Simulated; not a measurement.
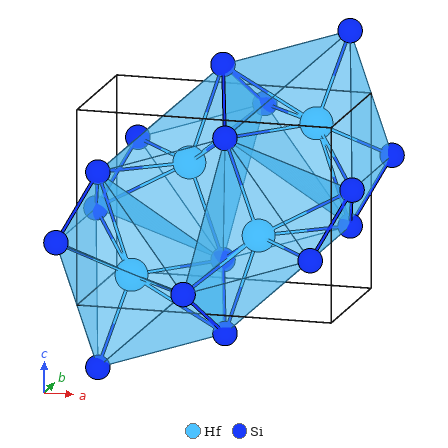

System: HfSi, space group Pnma (No. 62). The picture shows the cell.

Starting cell:
```yaml
crystal:
  lattice:
    - [6.82181, 0.00000, 0.00000]
    - [0.00000, 3.75964, 0.00000]
    - [0.00000, 0.00000, 5.20174]
  atoms:
    - { symbol: Hf, position: [0.17559, 0.25000, 0.12649] }
    - { symbol: Hf, position: [0.32441, 0.75000, 0.62649] }
    - { symbol: Hf, position: [0.67559, 0.25000, 0.37351] }
    - { symbol: Hf, position: [0.82441, 0.75000, 0.87351] }
    - { symbol: Si, position: [0.04306, 0.25000, 0.64020] }
    - { symbol: Si, position: [0.45694, 0.75000, 0.14020] }
    - { symbol: Si, position: [0.54306, 0.25000, 0.85980] }
    - { symbol: Si, position: [0.95694, 0.75000, 0.35980] }
```

How it was computed, with an electronic-structure code: all atoms of one element of a crystal moved along a line, all else fixed, by plane-wave density functional theory with PAW datasets, free energies less that of the undisturbed cell; scalar-relativistic. Level: PBEsol, no spin polarisation.

wave cutoff 420 eV; k mesh 6×10×8; occupations Gaussian; smearing width 0.15 eV; k shift (0, 0, 0) (mesh steps); start relaxed; moved element Hf; direction (−0.3366, 0, −0.9417) (Cartesian unit vector).

What does the calculation give for the energy change and force along the direction (sum over moved atoms) against displacement? The displacement takes the values −0.300, −0.150, 0.000, 0.225 Å.

The energy rises on both sides of the starting structure, which is therefore the lowest of these points. The energy change is 1.68 eV/cell at displacement −0.300 Å and 0.93 eV/cell at 0.225 Å; the lowest computed point is at displacement 0.000 Å (0.00 eV/cell). The force along the direction (sum over moved atoms) falls from 11.7 eV/Å at displacement −0.300 Å to −8.5 eV/Å at 0.225 Å, and changes sign near 0.00 Å.

| displacement (Å) | energy change (eV/cell) | force along the direction (sum over moved atoms) (eV/Å) |
| --- | --- | --- |
| −0.300 | 1.68 | 11.7 |
| −0.150 | 0.41 | 5.5 |
| 0.000 | 0.00 | 0.0 |
| 0.225 | 0.93 | −8.5 |

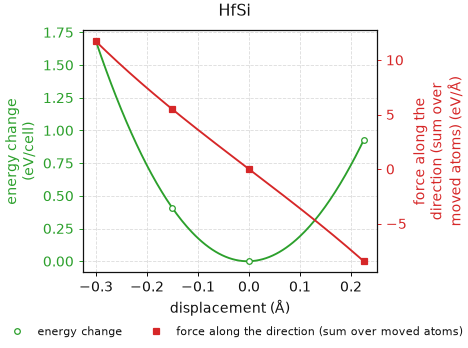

Cost: 4 of the runs behind this (PBEsol single point; inputs of 8 atoms) needed 41 s to 3 min of wall time each, on 2 threads of Intel Xeon Platinum 8259CL (Skylake/Cascade Lake) or Intel Xeon at 2.5 GHz (Skylake/Cascade Lake). Launch command: `dft run input.yaml --threads 2 --pin off --max-ram 5120MiB --backend cpu --events-out ev --progress --plain --runs-dir out`. The hosts were shared, so the times are rough. The program was a development build.
